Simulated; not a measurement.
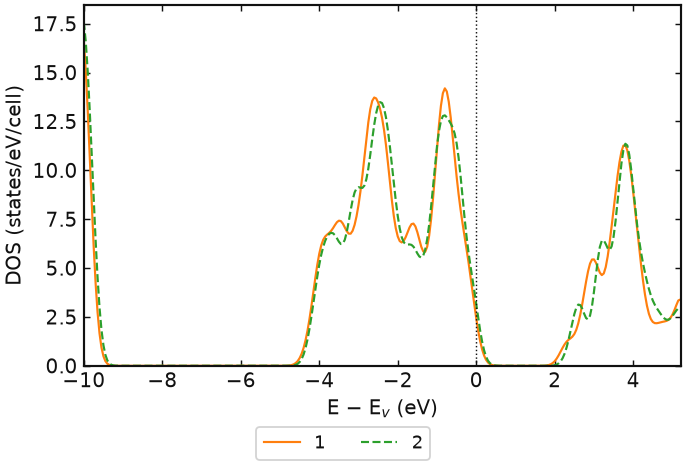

Densities of states of two runs on BaTiO₃, space group Amm2, 10 atoms in the cell, each from its own valence-band top, built from the levels of each run's k mesh with Gaussians 0.4 eV wide, which blur the band edges.

Base run: DFT with r2SCAN, PAW plane waves, no spin polarisation, 3×3×5 k mesh, 500 eV cutoff.

The second run changes kpoints.mp_grid.grid from [3, 3, 5] to [4, 4, 6], basis.ecutwfc from 500 eV to 700 eV and kpoints.mp_grid.shift from [0, 0, 0] to [0.5, 0.5, 0.5].

Which curve is the changed run?

Curve 2. The base run has a gap of 2.19 eV on its mesh; the changed run has a gap of 2.40 eV on its mesh. The finer mesh has more levels, so its curve is smoother. The shifted mesh leaves out Γ and other symmetric points, so it misses a band edge and overstates the gap. The free energy falls by 3.3 meV an atom.

On the base run: The atoms aren't at rest in this cell (largest force 0.4 eV/Å), so the relaxed material can differ.

Cost: of two timed runs behind this (inputs of 10 atoms), the shorter took 46 s of wall time and the longer 96 s, on one thread of Arm Neoverse V1. The hosts were shared, so the times are rough. The program was a development build.
